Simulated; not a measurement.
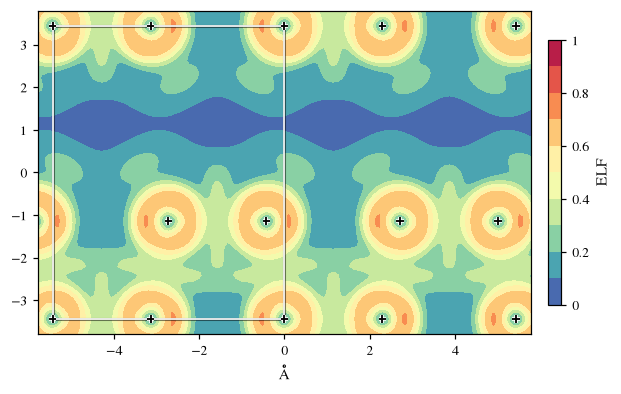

The ELF on a plane through atoms (crosses mark nuclei in the plane).

Method: DFT LDA, scalar-relativistic, plane waves, PAW.

Candidates:
A. Ru, a = 3.97 Å, b = 3.97 Å, c = 5.44 Å, α = 90.00°, β = 90.00°, γ = 120.00°. Space group P6₃/mmc; computed without spin polarisation.
B. Si, a = 3.80 Å, b = 3.80 Å, c = 6.29 Å, α = 90.00°, β = 90.00°, γ = 120.00°. Space group P6₃/mmc; a cell that goes back to a database of computed crystals (as listed there, or changed since), not necessarily the ambient phase.

### Which system is this?

Candidate A: Ru on the (110) plane of the conventional cell, which holds Ru. Ru–Ru (2.30 Å): the ELF is about 0.35 at the midpoint.

Timing: of two timed runs behind this (LDA cell relaxation), the shorter took 36 s of wall time and the longer 1.8 min, on one thread of Arm Neoverse N1 or Intel Xeon at 2.5 GHz (Skylake/Cascade Lake). Shared hosts; development build.
